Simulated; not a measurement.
**SrAl4: a changed input and its effect**

System: SrAl4 (I4/mmm, 5 atoms in the cell).
Method of the first run: DFT, PBE, all-electron LAPW, scalar-relativistic, no spin polarisation.

The structure derives from an entry of the Crystallography Open Database. Text and figures count atoms from 1; the logs count them from 0 in places.

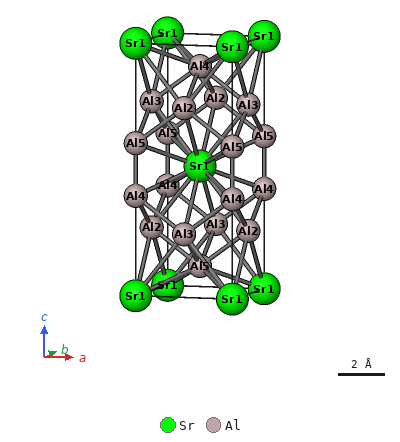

**Figure 1.** The input geometry (ball-and-stick view of the cell 2 times as large as that of the calculation, set on its symmetry axes, seen slightly off an axis; atoms are numbered from 1 in the order of the input).

### Input, the first run
```yaml
crystal:
  lattice:
    - [-2.24454, 2.24454, 5.6032]
    - [2.24454, -2.24454, 5.6032]
    - [2.24454, 2.24454, -5.6032]
  atoms:
    - { symbol: Sr, position: [0.0, 0.0, 0.0] }
    - { symbol: Al, position: [0.75, 0.25, 0.5] }
    - { symbol: Al, position: [0.25, 0.75, 0.5] }
    - { symbol: Al, position: [0.39572, 0.39572, 0.0] }
    - { symbol: Al, position: [0.60428, 0.60428, 0.0] }
kpoints:
  mp_grid: { grid: [9, 9, 9] }
  band_path:
    path:
      - [0.0, 0.0, 0.0]
      - [0.0, 0.0, 0.5]
      - [0.25, 0.25, 0.25]
      - [0.0, 0.5, 0.0]
      - [0.0, 0.0, 0.0]
      - [0.5, 0.5, -0.5]
      - [0.2901164467, 0.7098835533, -0.2901164467]
      - [-0.2901164467, 0.2901164467, 0.2901164467]
      - [0.0, 0.0, 0.0]
    npoints: 14
scf:
  occupations: { method: fermi_dirac, width: 0.05 }
hamiltonian:
  xc: pbe
  pseudopotentials: { kind: all_electron, lapw: { basis_error: 0.001 } }
output:
  forces: true
  stress: true
  eigenvalues: true
  populations: true
  dos: { projected: true, de: 0.2, e_range: [-14, 8] }
```

Launched with:
```bash
dft run input.yaml --threads 2 --pin off --max-ram 6144MiB --backend cpu --events-out ev --progress --plain --runs-dir out
```

Hardware: 2 threads of AMD EPYC (Zen 3), 64 GiB of memory available, shared host.

### Output, shortened to warnings, some set-up lines, iterations and results (the first run)
```
Basis set: ecut = 240.64033689687423 eV, 951 PW (Γ), FFT grids on a1+a3, a2+a3, a3, exchange–correlation at level 2
Symmetry: 16 space group operations
k-points: 75 of 729
Initial density: superposition of atomic densities (chi_scale 0.1, normalization cell, long waves kept (reshape's long-wave potential 0.01 eV rms))
[...]
SCF iter   1: F=—  HF=-112950.155892 eV  |F-HF|=—  |Δ(HF+E_count)|=         —  Δρ=1.96e-2  dr2=6.41e-1  ethr=8.85e-4  ⟨swp⟩=2.0  Hψ=20938  notcnv=0
SCF iter   2: F=—  HF=-112950.089902 eV  |F-HF|=—  |Δ(HF+E_count)|=   6.60e-2  Δρ=1.33e-2  dr2=3.21e-1  ethr=8.85e-4  ⟨swp⟩=2.0  Hψ=9441  notcnv=0
SCF iter   3: F=—  HF=-112950.034006 eV  |F-HF|=—  |Δ(HF+E_count)|=   5.59e-2  Δρ=2.96e-3  dr2=2.60e-2  ethr=3.63e-5  ⟨swp⟩=2.0  Hψ=16260  notcnv=0
SCF iter   4: F=—  HF=-112950.028781 eV  |F-HF|=—  |Δ(HF+E_count)|=         —  Δρ=8.06e-4  dr2=1.90e-3  ethr=3.62e-5  ⟨swp⟩=2.7  Hψ=9407  notcnv=0
SCF iter   5: F=—  HF=-112950.027904 eV  |F-HF|=—  |Δ(HF+E_count)|=   8.78e-4  Δρ=4.54e-4  dr2=5.40e-4  ethr=2.64e-6  ⟨swp⟩=2.1  Hψ=8898  notcnv=0
SCF iter   6: F=—  HF=-112950.027778 eV  |F-HF|=—  |Δ(HF+E_count)|=   1.25e-4  Δρ=1.48e-4  dr2=4.76e-5  ethr=7.50e-7  ⟨swp⟩=2.3  Hψ=8921  notcnv=0
SCF iter   7: F=—  HF=-112950.027758 eV  |F-HF|=—  |Δ(HF+E_count)|=   2.04e-5  Δρ=6.19e-5  dr2=8.45e-6  ethr=6.61e-8  ⟨swp⟩=2.0  Hψ=8898  notcnv=0
SCF iter   8: F=—  HF=-112950.027755 eV  |F-HF|=—  |Δ(HF+E_count)|=   2.38e-6  Δρ=2.34e-5  dr2=1.06e-6  ethr=1.17e-8  ⟨swp⟩=2.3  Hψ=8916  notcnv=0
SCF iter   9: F=-112950.027756 eV  HF=-112950.027756 eV  |F-HF|=5.02e-9  |Δ(HF+E_count)|=   1.34e-7  Δρ=6.29e-6  dr2=6.13e-8  ethr=1.48e-9  ⟨swp⟩=3.0  Hψ=9095  notcnv=0
SCF 1 converged in 9 iterations: F = -112950.027756 eV  dr2 = 6.13e-8
NSCF: frozen V_eff on 113 k-points
SCF converged after 9 iterations
Free energy (F): -112950.027756 eV
Harris-Foulkes:  -112950.027756 eV  (|F-HF|=5.02e-9)
Internal energy: -112950.014919 eV  (E = F + TS)
E sigma→0 (E₀):  -112950.021337 eV
Entropy (-TS):   -0.012836 eV (-2.567 meV/atom)
Fermi energy:    8.528156 eV
--- Per-component energies (eV) ---
  E_band       = -5382.966733
  E_kinetic    = 115571.133762
  E_xc         = -4890.242065
  E_electrostatic = -223630.906616  (all electrons and nuclei)
  E_smearing   = -0.012836  (= −TS)
  E_closure    = 0.000000  (closes the sum)
  E_atoms      = -112932.622222  (free atoms, spherical and without spin; not in F)
  Σ components = -112950.027756   (vs F -112950.027756, Δ=0.00e0)
  Basis errors (estimates in eV, not in F): energy 4.9e-4 per atom: plane waves 4.5e-4 (2.6e-4 summed), levels above the bands 1.0e-34, relativity 2.4e-8, radial functions 3.9e-5, core shells 2.5e-11; eigenvalues (radial functions only) 8.9e-6; not estimated: angular momenta, meshes, grids; target …
--- Forces (eV/Å), atoms counted from 1 ---
  atom   1  Sr     0.00000000     0.00000000     0.00000000
  atom   2  Al     0.00000000     0.00000000     0.00000000
  atom   3  Al    -0.00000000    -0.00000000     0.00000000
  atom   4  Al     0.00000000    -0.00000000    -2.46636177
  atom   5  Al     0.00000000     0.00000000     2.46636177
  max |Σ_I F_I| component: 1.73e-18 eV/Å
--- Stress (GPa, compression-positive) ---
       -1.616394      -0.000000      -0.000000
       -0.000000      -1.616394      -0.000000
       -0.000000      -0.000000       2.966559
  P = ⅓ Tr σ = -0.0887 GPa (-0.887 kbar)
--- Löwdin populations: 5 sites ---
  site symbol       q [e]
     0     Sr     36.1817
     1     Al     13.2228
     2     Al     13.2228
     3     Al     13.5280
     4     Al     13.5280
  spilling = 0.003517 (of n_electrons = 90.000000)
```

For the second run the input was changed thus:
```diff
-  mp_grid: { grid: [9, 9, 9] }
+  mp_grid: { grid: [4, 4, 4] }
-  occupations: { method: fermi_dirac, width: 0.05 }
+  occupations: { method: cold, width: 0.15 }
-  dos: { projected: true, de: 0.2, e_range: [-14, 8] }
```

How does the second run compare with the first run?

The energy of the second run (smearing taken to zero) is 4.9 meV per atom higher, the joint effect of these numerical settings. The largest force goes from 2.466 to 2.492 eV/Å. The number of SCF iterations is the same. The irreducible k-points go from 75 to 13. On the same kind of shared host the second run took about 0.43 times as long.

### Output, shortened to warnings, some set-up lines, iterations and results (the second run)
```
Basis set: ecut = 240.64033689687423 eV, 951 PW (Γ), FFT grids on a1+a3, a2+a3, a3, exchange–correlation at level 2
Symmetry: 16 space group operations
k-points: 13 of 64
Initial density: superposition of atomic densities (chi_scale 0.1, normalization cell, long waves kept (reshape's long-wave potential 0.01 eV rms))
[...]
SCF iter   1: F=—  HF=-112950.126943 eV  |F-HF|=—  |Δ(HF+E_count)|=         —  Δρ=1.98e-2  dr2=6.37e-1  ethr=8.79e-4  ⟨swp⟩=2.1  Hψ=3654  notcnv=0
SCF iter   2: F=—  HF=-112950.062100 eV  |F-HF|=—  |Δ(HF+E_count)|=   6.48e-2  S|Δr|=    0.00e0  Δρ=1.35e-2  dr2=3.28e-1  ethr=8.79e-4  ⟨swp⟩=2.0  Hψ=1538  notcnv=0
SCF iter   3: F=—  HF=-112950.003884 eV  |F-HF|=—  |Δ(HF+E_count)|=   5.82e-2  S|Δr|=    0.00e0  Δρ=2.95e-3  dr2=2.64e-2  ethr=3.69e-5  ⟨swp⟩=2.0  Hψ=2768  notcnv=0
SCF iter   4: F=—  HF=-112949.998500 eV  |F-HF|=—  |Δ(HF+E_count)|=         —  Δρ=8.13e-4  dr2=1.88e-3  ethr=3.67e-5  ⟨swp⟩=2.8  Hψ=1557  notcnv=0
SCF iter   5: F=—  HF=-112949.997585 eV  |F-HF|=—  |Δ(HF+E_count)|=   9.14e-4  S|Δr|=    0.00e0  Δρ=4.60e-4  dr2=5.34e-4  ethr=2.62e-6  ⟨swp⟩=2.0  Hψ=1538  notcnv=0
SCF iter   6: F=—  HF=-112949.997467 eV  |F-HF|=—  |Δ(HF+E_count)|=   1.19e-4  S|Δr|=    0.00e0  Δρ=1.56e-4  dr2=5.04e-5  ethr=7.41e-7  ⟨swp⟩=2.3  Hψ=1542  notcnv=0
SCF iter   7: F=—  HF=-112949.997447 eV  |F-HF|=—  |Δ(HF+E_count)|=   1.97e-5  S|Δr|=    0.00e0  Δρ=6.27e-5  dr2=8.55e-6  ethr=7.00e-8  ⟨swp⟩=2.0  Hψ=1538  notcnv=0
SCF iter   8: F=—  HF=-112949.997444 eV  |F-HF|=—  |Δ(HF+E_count)|=   2.76e-6  S|Δr|=    0.00e0  Δρ=2.43e-5  dr2=1.14e-6  ethr=1.19e-8  ⟨swp⟩=2.2  Hψ=1541  notcnv=0
SCF iter   9: F=-112949.997444 eV  HF=-112949.997444 eV  |F-HF|=1.42e-8  |Δ(HF+E_count)|=   1.26e-7  S|Δr|=    0.00e0  Δρ=7.07e-6  dr2=7.46e-8  ethr=1.59e-9  ⟨swp⟩=3.0  …
SCF 1 converged in 9 iterations: F = -112949.997444 eV  dr2 = 7.46e-8
NSCF: frozen V_eff on 113 k-points
SCF converged after 9 iterations
Stability not checked: this state was not tested for a lower state beside it, because cold or Methfessel-Paxton smearing, or corrected tetrahedra, fill the levels in a way that the test cannot read (fill_not_monotonic; see scf.lower_state_search)
Free energy (F): -112949.997444 eV
Harris-Foulkes:  -112949.997444 eV  (|F-HF|=1.42e-8)
Internal energy: -112949.996179 eV  (E = F + TS)
E sigma→0 (E₀):  -112949.997023 eV
Entropy (-TS):   -0.001265 eV (-0.253 meV/atom)
Fermi energy:    8.336162 eV
--- Per-component energies (eV) ---
  E_band       = -5382.801171
  E_kinetic    = 115571.010111
  E_xc         = -4890.267651
  E_electrostatic = -223630.738639  (all electrons and nuclei)
  E_smearing   = -0.001265  (= −TS)
  E_closure    = 0.000000  (closes the sum)
  E_atoms      = -112932.622222  (free atoms, spherical and without spin; not in F)
  Σ components = -112949.997444   (vs F -112949.997444, Δ=0.00e0)
  Basis errors (estimates in eV, not in F): energy 4.9e-4 per atom: plane waves 4.5e-4 (2.6e-4 summed), levels above the bands 0.0e0, relativity 2.4e-8, radial functions 3.8e-5, core shells 2.6e-11; eigenvalues (radial functions only) 8.9e-6; not estimated: angular momenta, meshes, grids; target …
--- Forces (eV/Å), atoms counted from 1 ---
  atom   1  Sr     0.00000000     0.00000000    -0.00000000
  atom   2  Al     0.00000000     0.00000000     0.00000000
  atom   3  Al     0.00000000    -0.00000000     0.00000000
  atom   4  Al     0.00000000     0.00000000    -2.49169328
  atom   5  Al     0.00000000     0.00000000     2.49169328
  max |Σ_I F_I| component: 1.33e-15 eV/Å
--- Stress (GPa, compression-positive) ---
       -1.677727       0.000000       0.000000
        0.000000      -1.677727      -0.000000
        0.000000      -0.000000       2.948331
  P = ⅓ Tr σ = -0.1357 GPa (-1.357 kbar)
--- Löwdin populations: 5 sites ---
  site symbol       q [e]
     0     Sr     36.1848
     1     Al     13.2169
     2     Al     13.2169
     3     Al     13.5318
     4     Al     13.5318
  spilling = 0.003530 (of n_electrons = 90.000000)
```

### The two runs side by side

| quantity | the first run | the second run |
| --- | --- | --- |
| outcome | converged | converged |
| free energy per atom (eV) | −22590.0056 | −22589.9995 |
| energy per atom, smearing taken to zero (eV) | −22590.0043 | −22589.9994 |
| pressure (GPa) | −0.09 | −0.14 |
| largest force (eV/Å) | 2.466 | 2.492 |
| SCF iterations | 9 | 9 |
| irreducible k-points | 75 | 13 |
| plane waves at Γ | 951 | 951 |
| wall time (shared host) | 76 s | 33 s |

For the second run: These settings are looser than, or depart from, a standard set-up, so the numbers are not reference values for this system.
